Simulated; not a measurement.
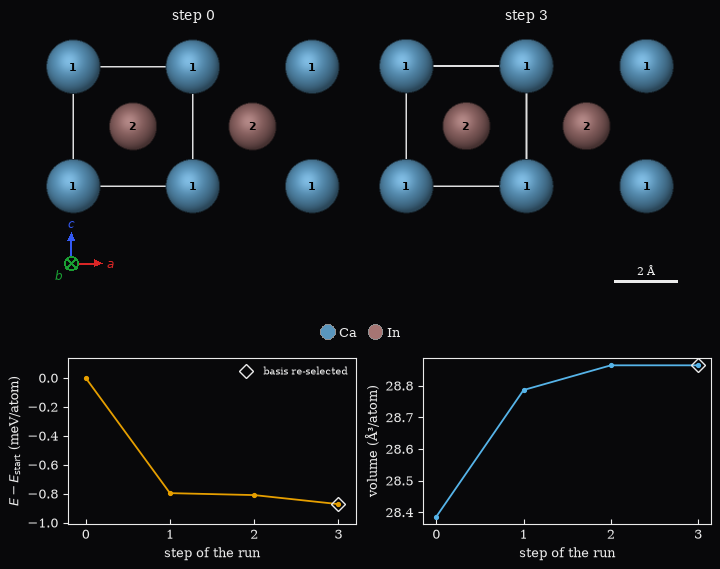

First and last geometry of a relaxation of crystalline CaIn (built on the database_221 type), with the history of the run. Style: spheres-only. Shown: the cell of the calculation, repeated 2 × 1 × 1 with one cell outlined, along the b axis.

Case: structure listed in a database for this formula (Pm-3m, No. 221).

These are results of DFT PBE, scalar-relativistic, plane waves, PAW, not measurements. Set-up: plane-wave cutoff 420 eV; k-point mesh 14 × 14 × 14; occupations gaussian; smearing width 0.1 eV; no spin polarisation; cell and atoms relaxed; force threshold 0.01 eV/Å; at most 80 steps.

What do the curves and the structures tell?

It converged. The atoms keep their places relative to the cell (all moves are under 0.005 Å). The drawn cell changes as follows: a = b = c 3.843 → 3.865 Å (+0.6 %); the volume changes by +1.7 %. Some distances before and after: Ca1–In2 3.328 → 3.347 Å. The space group stays Pm-3m (No. 221). The energy falls by 0.9 meV per atom in 2 accepted moves (3 points after the start). All forces vanish by symmetry, so only the cell relaxes. The pressure goes from 0.59 to 0.00 GPa. At 1 point the geometry stayed and the basis and grid were re-selected for the new cell (energy shift of 0.1 meV per atom at most each time).

Cost: the PBE cell relaxation behind this (2 atoms in its input) took 27 s on one thread of Arm Neoverse V2, with a peak memory of 0.39 GiB. Launch command: `dft run input.yaml --threads 1 --pin off --max-ram 2560MiB --backend cpu --events-out ev --progress --plain --runs-dir out`. The host was shared, and the program was a development build.
